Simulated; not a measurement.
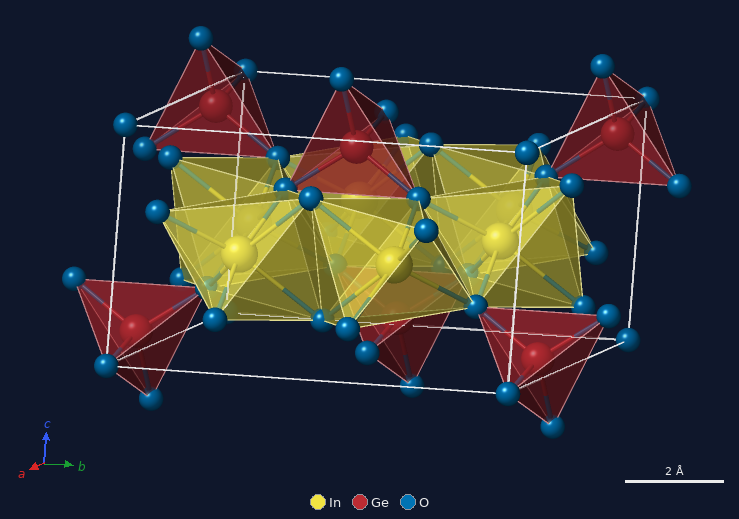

This polyhedral model is shown slightly off an axis. Atoms at the boundary of the conventional unit cell (the box) are drawn once for each face, edge or corner they touch. Some neighbours outside the box are added.

In₂Ge₂O₇, space group C2/m (No. 12), a = 6.701 Å, b = 8.823 Å, c = 4.944 Å, α = 90.00°, β = 102.47°, γ = 90.00°. It goes back to a structure listed in the Materials Project. Earlier steps of the study, as a rule a relaxation of our own, may have changed the cell and positions, so they can lie some per cent off the listed ones. It was the input of a calculation with the program.

This one geometry was computed with an electronic-structure code (DFT, plane waves, PAW) at five levels of theory: HSE06, PBE, PBE0, r2SCAN and PBE with spin-orbit coupling. It was relaxed beforehand with r2SCAN.

**Which level gives the highest pressure at this volume, and what does that say about its equilibrium volume?**

Highest: PBE (6.6 GPa) and PBE with spin-orbit coupling (6.6 GPa), which points to the largest equilibrium volume. Lowest, with the smallest volume: HSE06 (-0.4 GPa) and PBE0 (-0.6 GPa). Levels within 0.5 GPa of each other can't be told apart.

**How does the band gap change with the level of theory?**

PBE: a gap of 2.13 eV, direct; PBE with spin-orbit coupling: a gap of 2.14 eV, direct; r2SCAN: a gap of 2.75 eV, direct; HSE06: a gap of 3.87 eV, direct; PBE0: a gap of 4.58 eV, direct.

**Collect the results in a table.**

| level | cutoff (eV) | k-mesh of the run's cell | gap (eV) | pressure (GPa) |
| --- | --- | --- | --- | --- |
| HSE06 | 420 | 4×4×4 | 3.87 | -0.4 |
| PBE | 420 | 6×6×6 | 2.13 | 6.6 |
| PBE0 | 420 | 4×4×4 | 4.58 | -0.6 |
| r2SCAN | 500 | 6×6×6 | 2.75 | 0.0 |
| PBE with spin-orbit coupling | 420 | 6×6×6 | 2.14 | 6.6 |

Gaps are taken on the k-mesh, the band path or extra points of each run.

Cost: 5 timed runs behind this (inputs of 11 atoms) took 5 to 77 s of wall time each (median 17 s), on one NVIDIA H100 GPU, with 2 threads of AMD EPYC 7R13 (Zen 3). For example: r2SCAN single point, 5 s; PBE band structure, 8.4 s; HSE06 single point, 62 s; PBE0 single point, 77 s. The times give a sense of scale, and aren't a controlled comparison. The hosts were shared with other jobs. The program was a development build.
